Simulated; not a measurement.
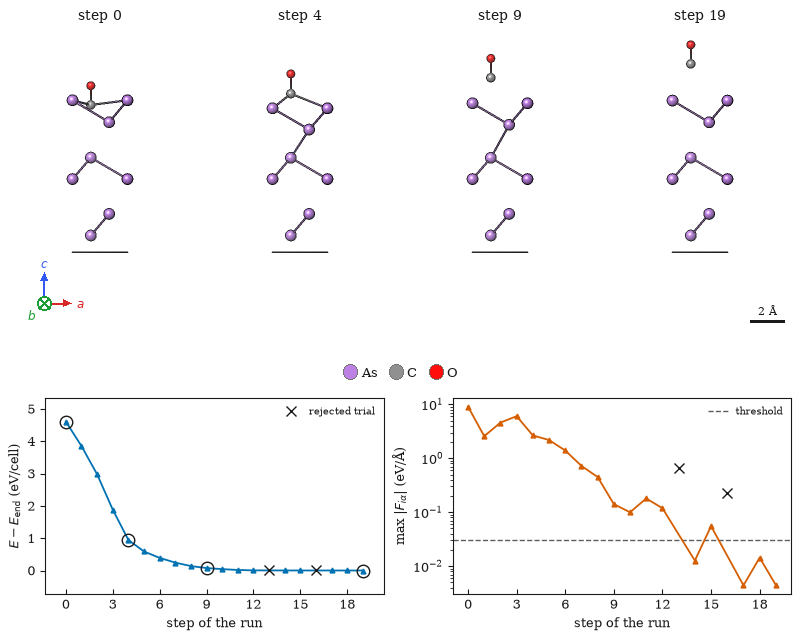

Frames of a constrained relaxation of a slab of composition As6CO (cut from the R-3m phase), marked on the history of the run. The picture is a ball-and-stick view of the 1 × 2 repeat of the cell, outlined in the plane, without the vacuum, seen along the b axis.

Case: CO put at a hollow As-As-As site. The slab is the (0 0 1) face of As with CO on it. 3 atoms are held fixed.

Level of theory: DFT PBE+D3(BJ), scalar-relativistic, plane waves, PAW. Set-up: plane-wave cutoff 420 eV; k-point mesh 9 × 9 × 1; occupations gaussian; smearing width 0.1 eV; no spin polarisation; dipole correction; atoms relaxed in a fixed cell; force threshold 0.03 eV/Å; at most 70 steps.

> What happens along the run?

The largest moves, 2.45 Å, are those of C and O atoms. By element the largest moves are C 2.45 Å, O 2.44 Å, As 0.02 Å. The cell stays as it was. Some distances before and after: As–C 2.414 → 4.112 Å, As–O 2.352 → 3.982 Å, As–C 2.203 → 3.093 Å, C–O 1.150 → 1.140 Å. Near contacts open: As–C (2.20 → 3.09 Å). The energy falls by 4.608 eV per cell of the calculation in 17 accepted moves (19 points after the start). Largest force component left free by the constraints: 9 eV/Å at the start, 0.0045 eV/Å at the end. The line search rejected the trial steps at points 13, 16 of the run, counted from 0. The forces were under the threshold at step 14 (counted from 0), but the run went on from there. Cost: 4.3 min on 1 thread of Intel(R) Xeon(R) 6975P-C (Granite Rapids), with other jobs on the host, peak memory 0.67 GiB. From step 0 to 4: the O atom moves most (0.70 Å), energy −3.661 eV per cell of the calculation. From step 4 to 9: the C atom moves most (0.95 Å), energy −0.871 eV per cell of the calculation. From step 9 to 19: C and O atoms move most (0.82 Å), energy −75.7 meV per cell of the calculation.

```csv
step,"E − E(0), meV/atom","largest force component, eV/Å",note
0,0.00,9.0301,
1,-94.48,2.5635,
2,-203.84,4.5786,
3,-340.27,6.0299,
4,-457.62,2.6490,
5,-502.49,2.1761,
6,-527.11,1.3927,
7,-545.54,0.7212,
8,-558.83,0.4491,
9,-566.53,0.1413,
10,-570.68,0.0997,
11,-573.95,0.1801,
12,-575.50,0.1186,
13,-573.06,0.6589,rejected
14,-575.86,0.0127,
15,-575.93,0.0553,
16,-575.87,0.2246,rejected
17,-575.96,0.0044,
18,-575.98,0.0144,
19,-576.00,0.0045,
```

Limits of the set-up: the periodic images lie only 3.8 Å apart, so the values are limited by the cell's size.
